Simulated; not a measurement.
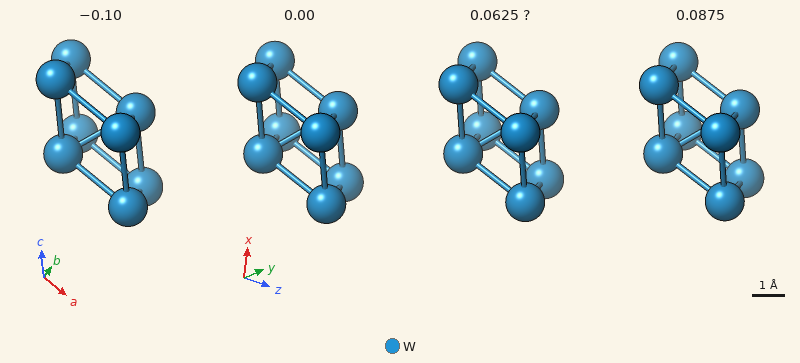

Energy scan for a crystal of W (Im-3m), in which the cell is strained in shear in the xz plane, with the atoms kept at their fractional coordinates. x, y and z are the Cartesian axes of the input. A ball-and-stick model of the cell of the calculation, seen slightly off an axis.

All numbers below come from DFT PBE, scalar-relativistic, plane waves, PAW. Set-up: plane-wave cutoff 420 eV; k-point mesh 20 × 20 × 20; occupations gaussian; smearing width 0.15 eV; no spin polarisation. Energies (free energies at the smearing named) are counted from the cell as listed in its source, which wasn't relaxed.

| engineering shear strain | energy change (meV/atom) |
| --- | --- |
| −0.1000 | 72.1 |
| −0.0500 | 18.0 |
| 0.0000 | 0.0 |
| 0.0125 | 1.1 |
| 0.0250 | 4.5 |
| 0.0375 | 10.1 |
| 0.0625 | ? |
| 0.0750 | 40.4 |
| 0.0875 | 55.1 |

> Estimate the missing energy from the other rows, and compare with the calculation.

A straight line between the two neighbours gives 30.3 meV/atom. A cubic through the four nearest rows (0.0250, 0.0375, 0.0750, 0.0875) gives, with Lagrange weights, (−0.2000)(4.5) + (0.5000)(10.1) + (1.0000)(40.4) + (−0.3000)(55.1) = 28.0 meV/atom. The calculation gives 28.0 meV/atom, so the cubic is right to the digits shown and the straight line 2.3 meV/atom too high, as the curve bends upwards here.

The whole profile:

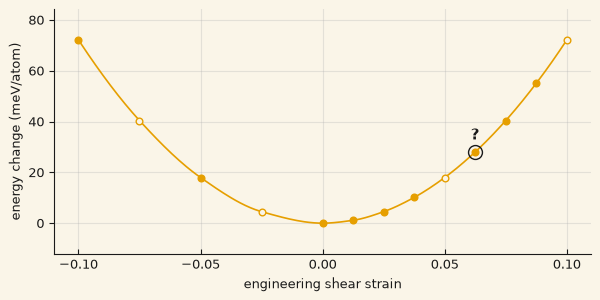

Timing: 9 of the runs behind this (PBE single point) took 2.6 to 15 s of wall time each (median 11 s), on one thread of Arm Neoverse V1 or Arm Neoverse V2. Launch command: `dft run input.yaml --threads 1 --pin off --max-ram 2560MiB --backend cpu --events-out ev --progress --plain --runs-dir out`. The hosts were shared, and the program was a development build.
